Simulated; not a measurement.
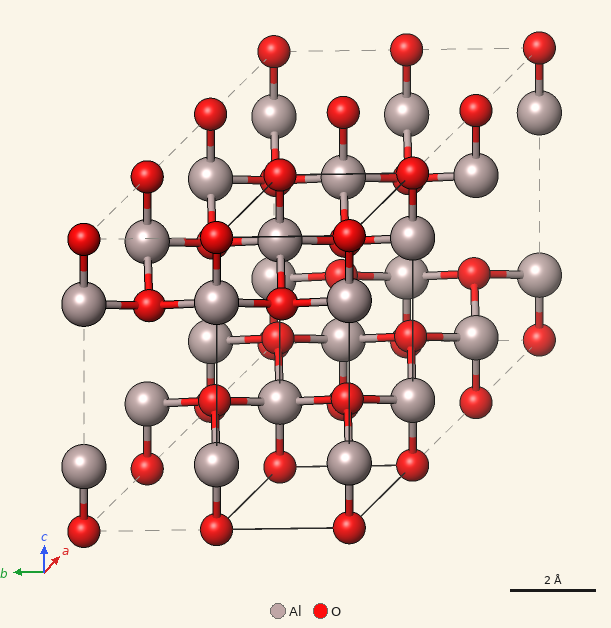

This ball-and-stick model is shown from a general direction. The drawing covers 3×2×1 cells, and the solid lines enclose one conventional unit cell. Cell: a = 3.138 Å, b = 3.138 Å, c = 8.181 Å, α = 90.00°, β = 90.00°, γ = 120.00°.

Chemical formula Al2O3. The atoms follow space group P-3m1 (No. 164); the Bravais lattice is primitive hexagonal. It has 5 atoms to the cell (2 Al, 3 O). About every Al there are four O in a tetrahedral arrangement at about 1.8 to 1.9 Å. O takes two kinds of site: 2d with three Al in a trigonal pyramidal arrangement at about 1.9 Å; 1a with two Al in a linear arrangement at about 1.8 Å. The bonds build Al2O3 layers parallel to (001).

The initial geometry was a structure listed in the Materials Project. The cell was then strained or its atoms displaced on purpose. A calculation with the program used it as input.

At this level of theory the cell isn't at rest (stretched, at -21 GPa and force components up to 2.1 eV/Å), so its distances can differ from those at equilibrium, the more so the softer the solid.

The PBEsol single point behind this (5 atoms in its input) took 8.3 s of wall time on one thread of Intel Xeon at 2.5 GHz (Skylake/Cascade Lake), with a peak memory of 0.38 GiB. The host was shared, and the program was a development build.
